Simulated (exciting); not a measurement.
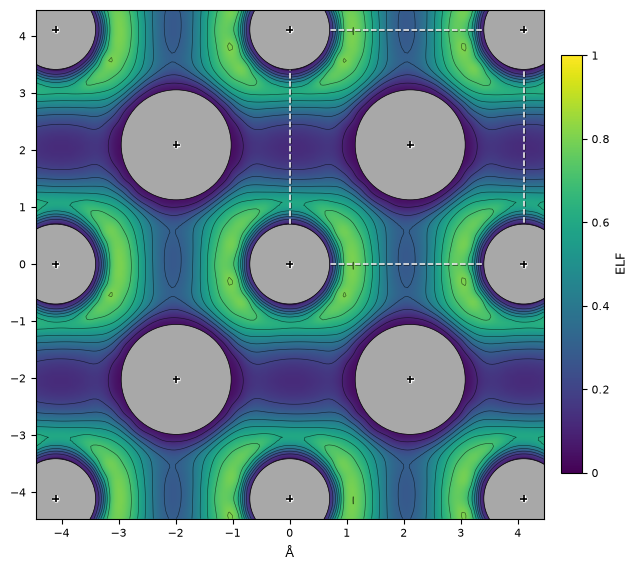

The electron localisation function on a plane through atoms (crosses mark nuclei in the plane; grey discs cover the cores).

Method: Kohn-Sham DFT of a periodic cell, PBEsol, all-electron LAPW+lo, shipped species files in exciting.

Candidates:
A. Pt, a = 2.72 Å, b = 2.74 Å, c = 2.75 Å, α = 109.51°, β = 108.80°, γ = 109.59°. Space group P-1; a cell that goes back to a database of computed crystals (as listed there, or changed since), not necessarily the ambient phase.
B. Si₂W, a = 3.21 Å, b = 3.21 Å, c = 7.83 Å, α = 90.00°, β = 90.00°, γ = 90.00°. Space group I4/mmm.
C. MgSi, a = 2.91 Å, b = 2.91 Å, c = 4.10 Å, α = 90.00°, β = 90.00°, γ = 90.00°. Space group P1; a cell that goes back to a database of computed crystals (as listed there, or changed since), not necessarily the ambient phase.

Which system is this?

Answer. Candidate C: MgSi on the (11̄0) plane of the conventional cell, which holds Si and Mg. Mg–Si (2.89 Å): the ELF peaks at about 0.75 in the valence shell of Si, 1.1 Å from its nucleus, and is about 0.60 at the midpoint. Mg–Si (2.97 Å): the ELF peaks at about 0.75 in the valence shell of Si, 1.1 Å from its nucleus, and is about 0.55 at the midpoint.

Cost: 3 timed runs behind this (PBEsol single point) took 7.7 to 12 min of wall time each, on one thread of Arm Neoverse V1 or Arm Neoverse V2. Launch command: `OMP_NUM_THREADS=1 exciting_smp`. The hosts were shared with other jobs.
